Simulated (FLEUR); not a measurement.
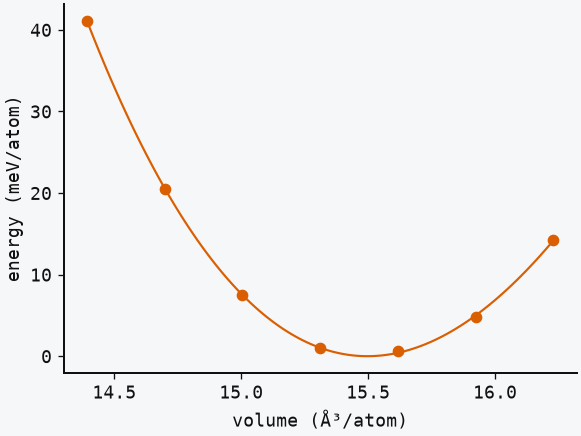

The picture above shows the energy against volume.

Method: all-electron LAPW DFT, collinear spins; energies at scaled volumes of the given cell, shape and fractions fixed, counted from the fit's minimum, third-order Birch-Murnaghan fit (FLEUR MaX-R8.1 (patched build s14)). Level: PBE, collinear spin.

For which of these solids was it computed?
A. CeO, Fm-3m (No. 225)
B. GdB₂, P6/mmm (No. 191)
C. FeO, I4/mmm (No. 139)

Answer. A, CeO: energy from 0.58 meV/atom to 41.07 meV/atom, V0 15.5 Å³/atom, B0 144 GPa. The others give: GdB₂, energy from 0.04 meV/atom to 20.66 meV/atom, V0 12.38 Å³/atom, B0 147 GPa; FeO, energy from 0.28 meV/atom to 66.90 meV/atom, V0 10.12 Å³/atom, B0 182 GPa.

For CeO, limits of the calculation: may lie on a higher state.

For FeO, limits of the calculation: the atomic fractions, and in a volume scan the shape, are frozen while scaling, which makes layered, chain and framework solids too stiff.

For GdB₂, limits of the calculation: the atomic fractions, and in a volume scan the shape, are frozen while scaling, which makes layered, chain and framework solids too stiff.
